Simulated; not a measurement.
```yaml
crystal:
  lattice:
    - [2.92597, 0.00000, 0.00000]
    - [0.00000, 3.40128, 0.00000]
    - [0.00000, 0.00000, 8.36763]
  atoms:
    - { symbol: Ti, position: [0.00000, 0.00000, 0.00000] }
    - { symbol: Ti, position: [0.50000, 0.50000, 0.50000] }
    - { symbol: Si, position: [0.00000, 0.00000, 0.67008] }
    - { symbol: Si, position: [0.50000, 0.50000, 0.17008] }
    - { symbol: Si, position: [0.00000, 0.00000, 0.32992] }
    - { symbol: Si, position: [0.50000, 0.50000, 0.82992] }
```

Space group Immm; a cell that goes back to a database of computed crystals (as listed there, or changed since), not necessarily the ambient phase.

Theory: Kohn-Sham DFT of a periodic cell, PBEsol, built-in PAW.

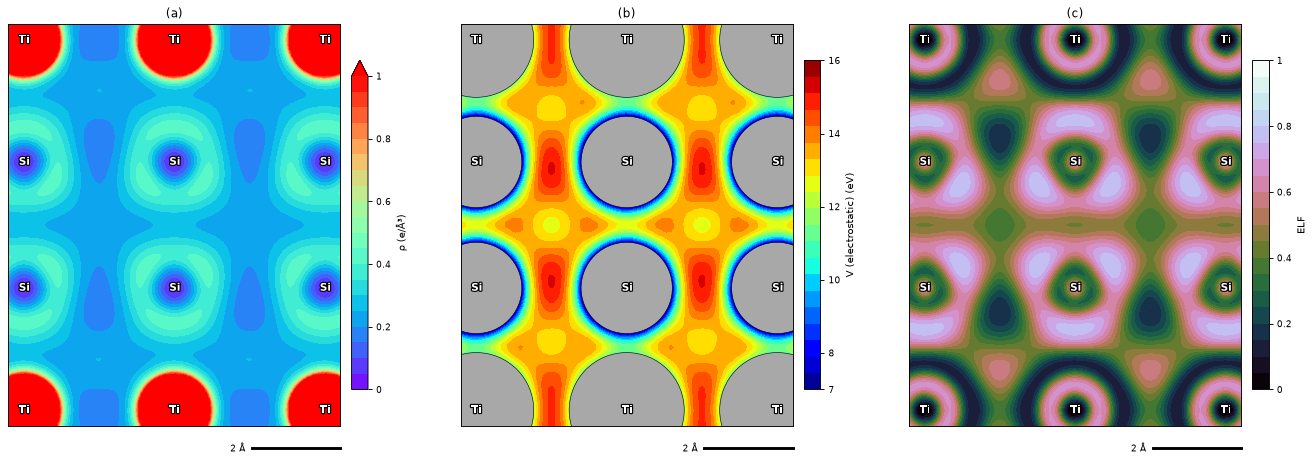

TiSi$_{2}$. (a) valence charge density (pseudo); (b) electrostatic potential energy of an electron; (c) ELF on the (100) plane of the conventional cell. Grey discs cover the atomic cores in the potential map.

In a PAW calculation such maps are meaningful between the atoms, not at the nuclei.

What do the fields say about this system?

Atoms in the plane: Ti and Si.
Ti–Si (2.76 Å): ρ is about 0.27 e/Å³ halfway; the ELF peaks at about 0.75 in the valence shell of Si, 0.9 Å from its nucleus, and is about 0.45 at the midpoint.
Between the atoms the lowest density in this plane is 0.16 e/Å³.
The features right at Ti lie inside the PAW spheres, where the map follows smoothed inner orbitals and isn't to be read closely.
Outside the cores the potential energy rises away from the atoms and is highest about 1.7 Å from the nearest atoms; its zero is arbitrary.

Does the calculation make it a metal, or give it a gap?

It is gapless in this calculation (a metal or semimetal).

A run of the PBEsol single point behind this (3 atoms in its input) took 11 s on one thread of Intel Xeon at 2.3 GHz, with a peak memory of 0.5 GiB. The command was `dft run input.yaml --threads 1 --pin off --max-ram 3584MiB --backend cpu --events-out ev --progress --plain --runs-dir out`. The host was shared, so the time is rough. The program was a development build.
